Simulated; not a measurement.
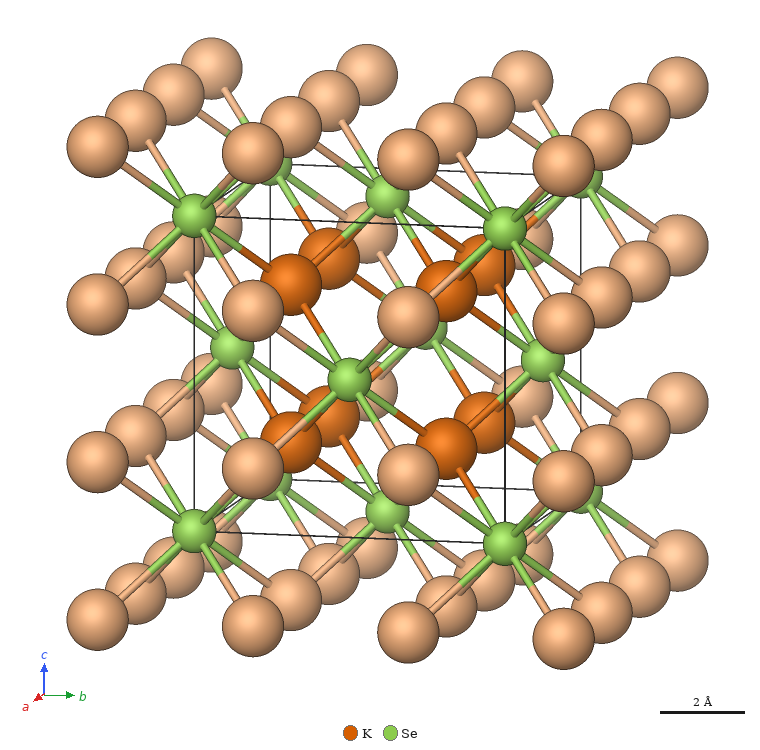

Ball-and-stick drawing of the structure, looking slightly off an axis. The wireframe shows the conventional unit cell. Outside the box, the atoms bonded to those within are drawn, in fainter colours.

K2Se, antifluorite, space group Fm-3m (No. 225), a = 7.681 Å, b = 7.681 Å, c = 7.681 Å, α = 90.00°, β = 90.00°, γ = 90.00°. The structure was taken from a structure listed in the Materials Project. Earlier steps of the study may have refined or changed the cell and positions. A calculation with the program used it as input.

This one geometry was computed with an electronic-structure code (DFT, plane waves, PAW) at six levels of theory: HSE06, r2SCAN, LC-wPBE, r2SCANh, dielectric-dependent PBE0 (fraction 1/eps_inf of PBE) and PBE with spin-orbit coupling. It was relaxed beforehand with r2SCAN.

### How does the band gap change with the level of theory?

PBE with spin-orbit coupling: a gap of 2.05 eV, indirect; r2SCAN: a gap of 2.54 eV, indirect; HSE06: a gap of 3.01 eV, indirect; r2SCANh: a gap of 3.07 eV, indirect; dielectric-dependent PBE0 (fraction 1/eps_inf of PBE): a gap of 4.02 eV, indirect; LC-wPBE: a gap of 7.67 eV, indirect.

### Collect the results in a table.

| level | cutoff (eV) | k-mesh of the run's cell | gap (eV) | pressure (GPa) |
| --- | --- | --- | --- | --- |
| HSE06 | 420 | 4×4×4 | 3.01 | 0.2 |
| r2SCAN | 500 | 6×6×6 | 2.54 | 0.0 |
| LC-wPBE | 420 | 4×4×4 | 7.67 | -0.1 |
| r2SCANh | 500 | 4×4×4 | 3.07 | 0.0 |
| dielectric-dependent PBE0 (fraction 1/eps_inf of PBE) | 420 | 4×4×4 | 4.02 | 0.1 |
| PBE with spin-orbit coupling | 420 | 6×6×6 | 2.05 | 0.4 |

Gaps are taken on the k-mesh, the band path or extra points of each run.

Cost: 6 timed runs behind this (inputs of 3 atoms) needed 3.4 to 53 s of wall time each (median 34 s), on 2 threads of AMD EPYC 7R13 (Zen 3), plus one NVIDIA H100 GPU for 5 of the runs. Of these: r2SCAN single point, 3.4 s on 2 threads; LC-wPBE single point, 31 s on one NVIDIA H100 GPU, with 2 threads; HSE06 single point, 38 s on one NVIDIA H100 GPU, with 2 threads; r2SCANh single point, 38 s on one NVIDIA H100 GPU, with 2 threads. This isn't a like-for-like benchmark. The hosts were shared with other jobs. The program was a development build.
